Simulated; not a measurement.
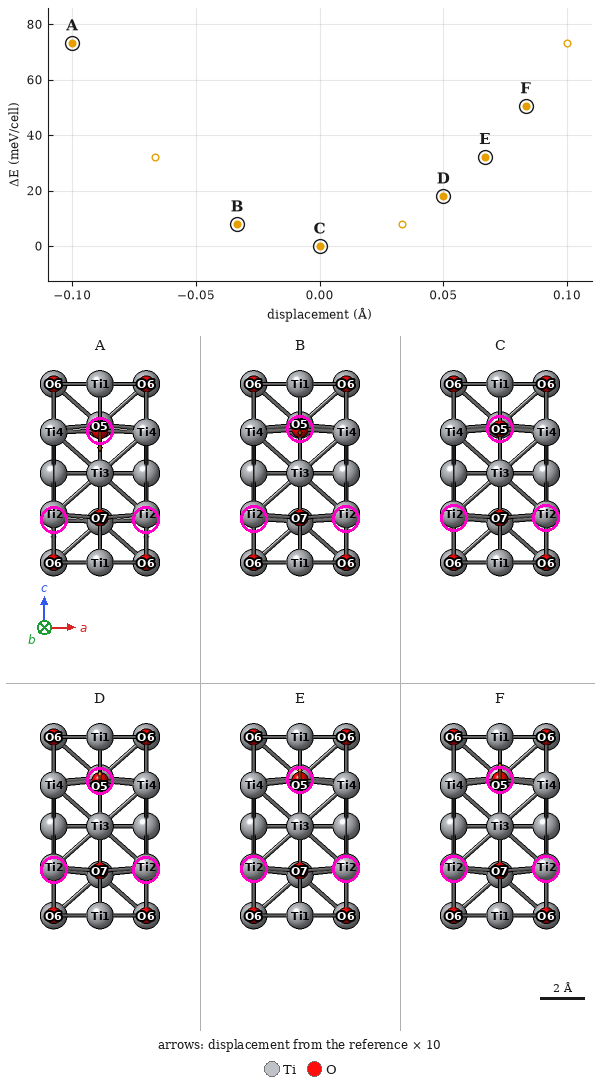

A crystal of Ti₄O₃ (I4/mmm): O5 (one in each cell of 7 atoms) is moved towards the nearest copy of atom 1 (Ti) at 2.051 Å, all else fixed. The lettered frames are marked on the plot. Hollow markers are points alike by symmetry, not computed again. The picture is a ball-and-stick view of the conventional cell (2 times the calculation's cell), seen along the b axis. The ringed atoms are those of the scanned coordinate. Orange arrows: displacements from the reference. Lengths and directions refer to the drawn axes.

Computed with an electronic-structure code, DFT r2SCAN, scalar-relativistic, plane waves, PAW. Set-up: plane-wave cutoff 500 eV; k-point mesh 14 × 14 × 14; occupations gaussian; smearing width 0.15 eV; no spin polarisation. Energies (free energies at the smearing named) are counted from the relaxed crystal.

Q: Describe the profile.

A: Of the computed points the lowest is at the displacement 0.00 Å, 0.0 meV/cell. At the ends of the scan the energy is 73.3 meV/cell (−0.10 Å) and 73.3 meV/cell (0.10 Å). A fit over the points gives a curvature at zero of about 14 eV/Å². The well is symmetric. At the highest point the shortest interatomic distance is 1.95 Å, against 2.05 Å in the reference. The distortion takes the space group from I4/mmm to Imm2.

Cost: 6 of the runs behind this (r2SCAN single point; inputs of 7 atoms) took 25 to 80 s of wall time each (median 73 s), on 2 threads of Intel Xeon 6975P-C (Granite Rapids). Launch command: `dft run input.yaml --threads 2 --pin off --max-ram 5120MiB --backend cpu --events-out ev --progress --plain --runs-dir out`. The hosts were shared, and the program was a development build.
